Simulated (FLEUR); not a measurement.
System: Ge, space group P6_3/mmc (No. 194).

Starting cell:
```cif
data_structure
_symmetry_space_group_name_H-M 'P 1'
_symmetry_Int_Tables_number 1
_cell_length_a 3.9976
_cell_length_b 3.9976
_cell_length_c 6.5994
_cell_angle_alpha 90.000
_cell_angle_beta 90.000
_cell_angle_gamma 120.000
_cell_volume 91.33
loop_
_atom_site_label
_atom_site_type_symbol
_atom_site_fract_x
_atom_site_fract_y
_atom_site_fract_z
_atom_site_occupancy
Ge1 Ge 0.33333 0.66667 0.93710 1
Ge2 Ge 0.66667 0.33333 0.43710 1
Ge3 Ge 0.33333 0.66667 0.56290 1
Ge4 Ge 0.66667 0.33333 0.06290 1
```

Calculation (FLEUR MaX-R8.1 (later development tree)): all-electron LAPW DFT, no spin polarisation; energies at scaled volumes of the given cell, shape and fractions fixed, counted from the fit's minimum, third-order Birch-Murnaghan fit. Level: PBEsol.

- k mesh: 8×8×4
- occupations: Fermi–Dirac
- smearing width: 0.05 eV
- potentials: all electron
- program settings: basis FLAPW, kmax 4.71 1/bohr

Predict the energy against volume. The volume takes the values 21.46, 21.92, 22.38, 22.83, 23.29, 23.75, 24.20 Å³/atom.

A third-order Birch–Murnaghan fit gives V0 = 22.82 Å³/atom, B0 = 66.6 GPa and B′ = 4.6. The energy is 18.79 meV/atom at volume 21.46 Å³/atom and 15.67 meV/atom at 24.20 Å³/atom; the lowest computed point is at volume 22.83 Å³/atom (0.03 meV/atom).

```
volume (Å³/atom)  energy (meV/atom)
           21.46              18.79
           21.92               7.89
           22.38               1.86
           22.83               0.03
           23.29               1.95
           23.75               7.26
           24.20              15.67
```

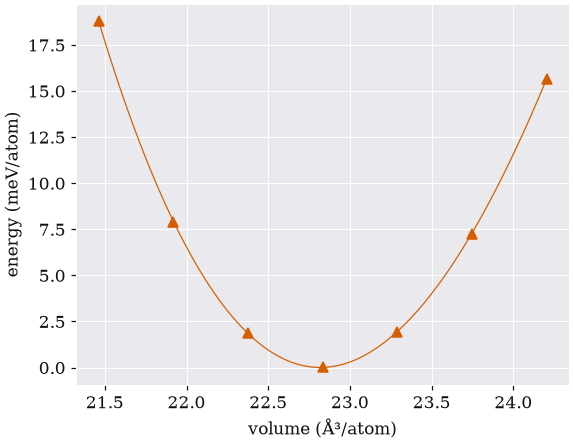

Limits of the calculation: the atomic fractions, and in a volume scan the shape, are frozen while scaling, which makes layered, chain and framework solids too stiff.
